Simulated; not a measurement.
## RbBePO$_{4}$: field-gradient calculation (part 2 of 2)

Continued. System: RbBePO$_{4}$ (Pna2₁, 28 atoms in the cell). Method: DFT, PBE, plane waves, PAW, no spin polarisation; cutoff 420 eV, 3×3×5 k-mesh, fixed occupations. The structure derives from a Materials Project entry. Some settings of this run were made unusual or wrong on purpose.

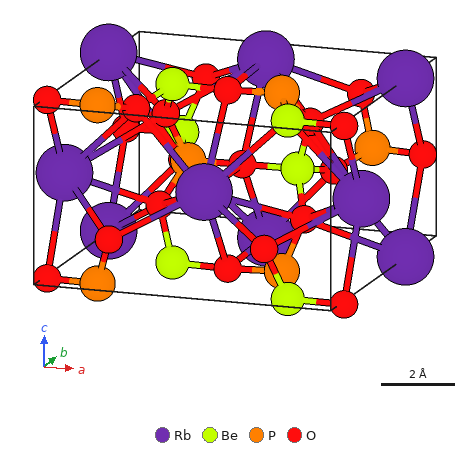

*The structure (ball-and-stick view of the cell of the calculation, seen slightly off an axis).*

Log, continued
```
--- PAW observables at the nuclei: V_zz in 10²¹ V/m², potentials from the cell's mean, atoms counted from 1 ---
  atom   1  Rb V_zz =    +3.209665   η = 0.6665   by run symmetry: allowed   C_q = +10.3608 MHz
            electrostatic potential = -5305.520617 V   contact ρ = 361968.991088 e/Å³
  atom   2  Rb V_zz =    +3.209665   η = 0.6665   by run symmetry: allowed   C_q = +10.3608 MHz
            electrostatic potential = -5305.520617 V   contact ρ = 361968.991088 e/Å³
  atom   3  Rb V_zz =    +3.209665   η = 0.6665   by run symmetry: allowed   C_q = +10.3608 MHz
            electrostatic potential = -5305.520617 V   contact ρ = 361968.991088 e/Å³
  atom   4  Rb V_zz =    +3.209665   η = 0.6665   by run symmetry: allowed   C_q = +10.3608 MHz
            electrostatic potential = -5305.520617 V   contact ρ = 361968.991088 e/Å³
  atom   5  Be V_zz =    +0.102524   η = 0.6334   by run symmetry: allowed   C_q = +0.1311 MHz
            electrostatic potential = -241.183654 V   contact ρ = 238.340622 e/Å³
  atom   6  Be V_zz =    +0.102524   η = 0.6334   by run symmetry: allowed   C_q = +0.1311 MHz
            electrostatic potential = -241.183654 V   contact ρ = 238.340622 e/Å³
  atom   7  Be V_zz =    +0.102524   η = 0.6334   by run symmetry: allowed   C_q = +0.1311 MHz
            electrostatic potential = -241.183654 V   contact ρ = 238.340622 e/Å³
  atom   8  Be V_zz =    +0.102524   η = 0.6334   by run symmetry: allowed   C_q = +0.1311 MHz
            electrostatic potential = -241.183654 V   contact ρ = 238.340622 e/Å³
  atom   9  P  V_zz =    +0.465606   η = 0.3695   by run symmetry: allowed
            electrostatic potential = -1488.875437 V   contact ρ = 16006.694370 e/Å³
  atom  10  P  V_zz =    +0.465606   η = 0.3695   by run symmetry: allowed
            electrostatic potential = -1488.875437 V   contact ρ = 16006.694370 e/Å³
  atom  11  P  V_zz =    +0.465606   η = 0.3695   by run symmetry: allowed
            electrostatic potential = -1488.875437 V   contact ρ = 16006.694370 e/Å³
  atom  12  P  V_zz =    +0.465606   η = 0.3695   by run symmetry: allowed
            electrostatic potential = -1488.875437 V   contact ρ = 16006.694370 e/Å³
  atom  13  O  V_zz =    +9.744843   η = 0.1470   by run symmetry: allowed   C_q = -6.0274 MHz
            electrostatic potential = -620.596197 V   contact ρ = 2155.166354 e/Å³
  atom  14  O  V_zz =    +9.744843   η = 0.1470   by run symmetry: allowed   C_q = -6.0274 MHz
            electrostatic potential = -620.596197 V   contact ρ = 2155.166354 e/Å³
  atom  15  O  V_zz =    +9.744843   η = 0.1470   by run symmetry: allowed   C_q = -6.0274 MHz
            electrostatic potential = -620.596197 V   contact ρ = 2155.166354 e/Å³
  atom  16  O  V_zz =    +9.744843   η = 0.1470   by run symmetry: allowed   C_q = -6.0274 MHz
            electrostatic potential = -620.596197 V   contact ρ = 2155.166354 e/Å³
  atom  17  O  V_zz =   +10.439525   η = 0.0234   by run symmetry: allowed   C_q = -6.4571 MHz
            electrostatic potential = -620.659182 V   contact ρ = 2154.410692 e/Å³
  atom  18  O  V_zz =   +10.439525   η = 0.0234   by run symmetry: allowed   C_q = -6.4571 MHz
            electrostatic potential = -620.659182 V   contact ρ = 2154.410692 e/Å³
  atom  19  O  V_zz =   +10.439525   η = 0.0234   by run symmetry: allowed   C_q = -6.4571 MHz
            electrostatic potential = -620.659182 V   contact ρ = 2154.410692 e/Å³
  atom  20  O  V_zz =   +10.439525   η = 0.0234   by run symmetry: allowed   C_q = -6.4571 MHz
            electrostatic potential = -620.659182 V   contact ρ = 2154.410692 e/Å³
  atom  21  O  V_zz =    +9.671878   η = 0.1633   by run symmetry: allowed   C_q = -5.9823 MHz
            electrostatic potential = -620.590073 V   contact ρ = 2155.242553 e/Å³
  atom  22  O  V_zz =    +9.671878   η = 0.1633   by run symmetry: allowed   C_q = -5.9823 MHz
            electrostatic potential = -620.590073 V   contact ρ = 2155.242553 e/Å³
  atom  23  O  V_zz =    +9.671878   η = 0.1633   by run symmetry: allowed   C_q = -5.9823 MHz
            electrostatic potential = -620.590073 V   contact ρ = 2155.242553 e/Å³
  atom  24  O  V_zz =    +9.671878   η = 0.1633   by run symmetry: allowed   C_q = -5.9823 MHz
            electrostatic potential = -620.590073 V   contact ρ = 2155.242553 e/Å³
  atom  25  O  V_zz =   +10.288917   η = 0.1010   by run symmetry: allowed   C_q = -6.3639 MHz
            electrostatic potential = -620.630490 V   contact ρ = 2154.675360 e/Å³
  atom  26  O  V_zz =   +10.288917   η = 0.1010   by run symmetry: allowed   C_q = -6.3639 MHz
            electrostatic potential = -620.630490 V   contact ρ = 2154.675360 e/Å³
  atom  27  O  V_zz =   +10.288917   η = 0.1010   by run symmetry: allowed   C_q = -6.3639 MHz
            electrostatic potential = -620.630490 V   contact ρ = 2154.675360 e/Å³
  atom  28  O  V_zz =   +10.288917   η = 0.1010   by run symmetry: allowed   C_q = -6.3639 MHz
            electrostatic potential = -620.630490 V   contact ρ = 2154.675360 e/Å³
--- Band table (eV; the first three rows and the last of 12) ---
  k-point 0: bands = ["-20.3273", "-20.3121", "-20.3096", "-20.2995", "-16.3226", "-16.1794", "-16.1148", "-16.0380", "-14.0142", "-13.9264", "-13.8639", "-13.6933", "-13.6788", "-13.5940", "-13.5833", "-13.5758", "-13.5703", "-13.5611", "-13.5483", "-13.5268", "-4.9260", "-4.6413", "-4.6108", "-4.6031", "-4.5650", "-4.5344", "-4.5284", "-4.5065", "-4.4987", "-4.4810", "-4.4407", "-4.4384", "-4.3227", "-3.9852", "-3.8624", "-3.7407", "-2.5610", "-2.4995", "-1.9802", "-1.7703", "-1.6492", "-1.3869", "-1.3467", "-1.3460", "-1.2968", "-1.1587", "-0.9061", "-0.7443", "0.4909", "0.6103", "0.7443", "0.7682", "1.0277", "1.0794", "1.2801", "1.3605", "1.7285", "1.7854", "1.8445", "1.9383", "1.9528", "2.1134", "2.1385", "2.2415", "2.2559", "2.2706", "2.3268", "2.4139", "2.7990", "2.9149", "3.0563", "3.3731", "3.4232", "3.4295", "3.4641", "3.5239", "3.5788", "3.6658", "3.7351", "3.9093", "9.1935", "10.9235", "11.2374", "11.4959", "11.5213", "11.8566", "12.0757", "12.2505", "12.2755", "12.4057", "12.8100", "12.8593", "12.9158", "12.9804", "13.0910", "13.1041", "13.2295", "13.3000", "13.5509", "13.5740", "13.6907", "13.7210", "13.7638", "13.9520", "13.9897", "14.0329", "14.3262", "14.5512"]
  k-point 1: bands = ["-20.3240", "-20.3116", "-20.3075", "-20.2993", "-16.2855", "-16.1501", "-16.0960", "-16.0500", "-14.0143", "-13.9559", "-13.9246", "-13.6854", "-13.6679", "-13.6197", "-13.6004", "-13.5897", "-13.5875", "-13.5834", "-13.5565", "-13.5323", "-4.8174", "-4.6156", "-4.6151", "-4.6037", "-4.5808", "-4.5444", "-4.5414", "-4.4912", "-4.4780", "-4.4365", "-4.4348", "-4.4128", "-4.3194", "-3.8981", "-3.7692", "-3.7535", "-2.4712", "-2.4199", "-2.1119", "-1.7134", "-1.5375", "-1.4946", "-1.4280", "-1.3717", "-1.3067", "-1.1343", "-0.8840", "-0.7100", "0.4357", "0.5796", "0.7300", "0.7708", "1.1207", "1.1577", "1.3071", "1.3702", "1.7079", "1.7591", "1.8606", "1.8978", "1.9307", "2.0988", "2.1243", "2.1858", "2.1858", "2.2809", "2.2840", "2.3097", "2.8258", "2.9394", "3.0359", "3.2906", "3.3088", "3.3411", "3.3952", "3.4266", "3.5192", "3.6201", "3.7395", "3.9021", "9.6272", "11.0629", "11.3492", "11.5845", "11.6519", "11.8210", "12.0814", "12.1925", "12.3329", "12.5213", "12.7380", "12.7723", "12.8727", "12.8952", "13.0436", "13.1491", "13.3338", "13.4222", "13.4529", "13.5210", "13.6074", "13.7831", "13.7939", "13.9201", "14.0791", "14.3013", "14.4368", "14.6300"]
  k-point 2: bands = ["-20.3170", "-20.3123", "-20.3032", "-20.3001", "-16.1944", "-16.1011", "-16.0931", "-16.0713", "-14.0169", "-14.0144", "-13.9645", "-13.8190", "-13.6399", "-13.6198", "-13.6081", "-13.6065", "-13.5948", "-13.5938", "-13.5721", "-13.5620", "-4.6840", "-4.6272", "-4.5838", "-4.5830", "-4.5637", "-4.5551", "-4.5544", "-4.5194", "-4.4709", "-4.4462", "-4.3792", "-4.3501", "-4.1891", "-3.9080", "-3.6835", "-3.6049", "-2.4141", "-2.3230", "-2.0327", "-1.6953", "-1.6338", "-1.6331", "-1.4043", "-1.3661", "-1.2334", "-0.9490", "-0.9404", "-0.7344", "0.4549", "0.5499", "0.6010", "0.7007", "1.1932", "1.2187", "1.3735", "1.4302", "1.5236", "1.5818", "1.7368", "1.7577", "2.0262", "2.0558", "2.1297", "2.1343", "2.1710", "2.1948", "2.2316", "2.2995", "2.9151", "3.0080", "3.0438", "3.1313", "3.1865", "3.2676", "3.2700", "3.3595", "3.4059", "3.4324", "3.8160", "3.8696", "10.5926", "11.2858", "11.3538", "11.6604", "11.7361", "12.0285", "12.0287", "12.0434", "12.1989", "12.4945", "12.7075", "12.7490", "12.7527", "12.8992", "13.0106", "13.0363", "13.4606", "13.5513", "13.5767", "13.6807", "13.8878", "13.9392", "14.0106", "14.1170", "14.2399", "14.4625", "14.7853", "14.8629"]
  k-point 11: bands = ["-20.3126", "-20.3106", "-20.3056", "-20.3039", "-16.1635", "-16.1397", "-16.0849", "-16.0745", "-14.0136", "-13.9906", "-13.9331", "-13.8862", "-13.6382", "-13.6300", "-13.6076", "-13.6033", "-13.5918", "-13.5799", "-13.5705", "-13.5634", "-4.6707", "-4.6502", "-4.6107", "-4.5802", "-4.5503", "-4.5117", "-4.4956", "-4.4911", "-4.4708", "-4.4613", "-4.4157", "-4.4038", "-4.0539", "-3.9377", "-3.8247", "-3.7340", "-2.3164", "-2.2620", "-1.9427", "-1.8724", "-1.5611", "-1.4757", "-1.3804", "-1.3283", "-1.1465", "-0.9971", "-0.9836", "-0.8556", "0.4790", "0.5052", "0.6345", "0.6702", "1.2266", "1.2645", "1.3690", "1.4271", "1.5441", "1.5974", "1.6860", "1.8126", "1.8663", "1.9334", "2.0052", "2.0366", "2.1556", "2.2083", "2.2190", "2.2306", "2.9437", "2.9967", "3.0461", "3.1296", "3.2817", "3.3100", "3.3928", "3.4273", "3.5378", "3.5807", "3.7489", "3.7711", "10.8848", "11.0716", "11.3178", "11.3805", "11.7884", "11.9026", "12.1790", "12.2337", "12.3779", "12.4645", "12.6297", "12.7808", "12.9670", "13.0418", "13.2127", "13.2909", "13.3309", "13.4543", "13.5567", "13.6572", "13.8763", "13.9942", "14.0254", "14.0771", "14.1620", "14.2873", "14.3737", "14.4605"]
--- Löwdin populations: 28 sites ---
  site symbol       q [e]
     0     Rb      8.1534
     1     Rb      8.1534
     2     Rb      8.1534
     3     Rb      8.1534
     4     Be      0.4134
     5     Be      0.4134
     6     Be      0.4134
     7     Be      0.4134
     8      P      2.8640
     9      P      2.8640
    10      P      2.8640
    11      P      2.8640
    12      O      6.9892
    13      O      6.9892
    14      O      6.9892
    15      O      6.9892
    16      O      6.9907
    17      O      6.9907
    18      O      6.9907
    19      O      6.9907
    20      O      6.9831
    21      O      6.9831
    22      O      6.9831
    23      O      6.9831
    24      O      6.9916
    25      O      6.9916
    26      O      6.9916
    27      O      6.9916
  spilling = 0.015362 (of n_electrons = 160.000000)
```

File populations.tsv
```
# site	symbol	l	j	q
# orbitals = lowdin
# n_electrons = 160.000000
# spilling = 0.015362
0	Rb	0_4S	-	1.977521
0	Rb	0_5S	-	0.198475
0	Rb	1_4P	-	5.977419
1	Rb	0_4S	-	1.977521
1	Rb	0_5S	-	0.198475
1	Rb	1_4P	-	5.977419
2	Rb	0_4S	-	1.977521
2	Rb	0_5S	-	0.198475
2	Rb	1_4P	-	5.977419
3	Rb	0_4S	-	1.977521
3	Rb	0_5S	-	0.198475
3	Rb	1_4P	-	5.977419
4	Be	0_2S	-	0.413442
5	Be	0_2S	-	0.413442
6	Be	0_2S	-	0.413442
7	Be	0_2S	-	0.413442
8	P	0_3S	-	0.774874
8	P	1_3P	-	2.089111
9	P	0_3S	-	0.774874
9	P	1_3P	-	2.089111
10	P	0_3S	-	0.774874
10	P	1_3P	-	2.089111
11	P	0_3S	-	0.774874
11	P	1_3P	-	2.089111
12	O	0_2S	-	1.727068
12	O	1_2P	-	5.262129
13	O	0_2S	-	1.727068
13	O	1_2P	-	5.262129
14	O	0_2S	-	1.727068
14	O	1_2P	-	5.262129
15	O	0_2S	-	1.727068
15	O	1_2P	-	5.262129
16	O	0_2S	-	1.705270
16	O	1_2P	-	5.285445
17	O	0_2S	-	1.705270
17	O	1_2P	-	5.285445
18	O	0_2S	-	1.705270
18	O	1_2P	-	5.285445
19	O	0_2S	-	1.705270
19	O	1_2P	-	5.285445
20	O	0_2S	-	1.726455
20	O	1_2P	-	5.256684
21	O	0_2S	-	1.726455
21	O	1_2P	-	5.256684
22	O	0_2S	-	1.726455
22	O	1_2P	-	5.256684
23	O	0_2S	-	1.726455
23	O	1_2P	-	5.256684
24	O	0_2S	-	1.714292
24	O	1_2P	-	5.277321
25	O	0_2S	-	1.714292
25	O	1_2P	-	5.277321
26	O	0_2S	-	1.714292
26	O	1_2P	-	5.277321
27	O	0_2S	-	1.714292
27	O	1_2P	-	5.277321
```

Of two timed runs behind this (inputs of 28 atoms), the shorter took 53 s of wall time and the longer 56 s, on one thread of Intel Xeon Platinum 8375C (Ice Lake). Launch command: `dft run input.yaml --threads 1 --pin off --max-ram 2560MiB --backend cpu --events-out ev --progress --plain --runs-dir out`. The hosts were shared, and the program was a development build.
